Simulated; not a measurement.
ZnIn2O4

ZnIn2O4, 56 atoms, a = 8.83 Å, b = 8.83 Å, c = 8.83 Å, α = 90.00°, β = 90.00°, γ = 90.00°.

Space group Fd-3m; a structure from a database of computed crystals, not necessarily the ambient phase; changed on purpose from its base cell (volume × 0.97, shape and atoms relaxed); computed pressure about 5 GPa in this cell.

These are results of an electronic-structure code, DFT PBEsol, scalar-relativistic, plane waves, PAW, not measurements.

The density is the valence pseudo-density of a PAW calculation; it isn't the true density close to the nuclei.

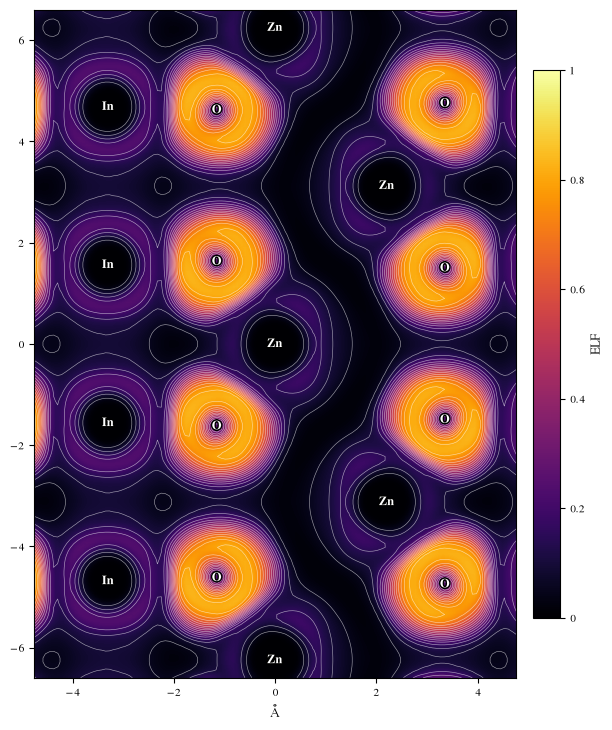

Figure 1. ELF on the (011) plane of the conventional cell.

What does the map show?

- The plane passes through Zn, In and O nuclei.
- Zn–O (1.99 Å): the ELF peaks at about 0.85 in the valence shell of O, 0.6 Å from its nucleus, and is about 0.25 at the midpoint (no localised pair shows between them).
- In–O (2.16 Å): the ELF peaks at about 0.80 in the valence shell of O, 0.6 Å from its nucleus, and is about 0.15 at the midpoint; no shared electron pair shows on this line.

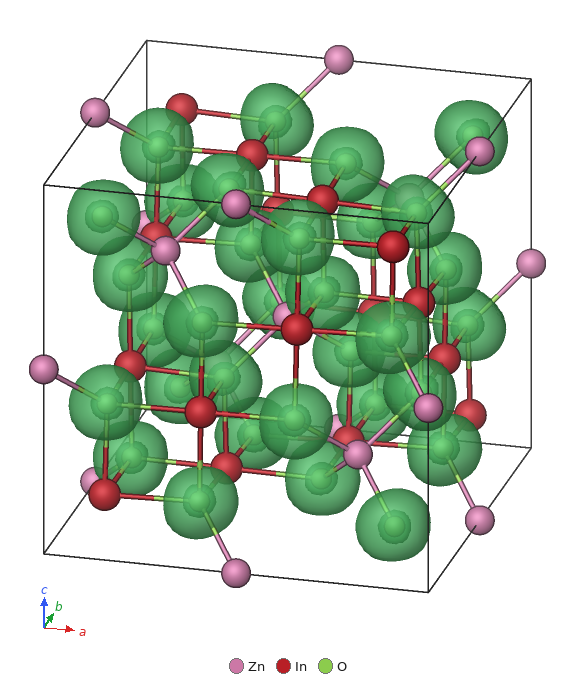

Figure 2. Isosurface of the ELF at 0.7 (green), seen at an oblique angle. Core shells and regions of very low density are left out. Sticks mark near contacts.

What do the ELF domains correspond to?

At this value the surface marks out 32 regions wrapped around O (the valence shell of each), counted in one cell of 56 atoms. Regions shared between cells count once.

Does the calculation make it a metal, or give it a gap?

It is gapped, with a Kohn–Sham gap of 1.4 eV at the computed k-points (the band edges may lie off the mesh, which would make the gap smaller).

Timing: the PBEsol relaxation behind this (14 atoms in its input) took 8.1 s (wall time) on 4 threads of virtual AMD Turin (Zen 5), with a peak memory of 0.79 GiB. Command: `dft run input.yaml --threads 4 --pin off --max-ram 10240MiB --backend cpu --events-out ev --progress --plain --runs-dir out`. The host was shared with other jobs. The program was a development build.
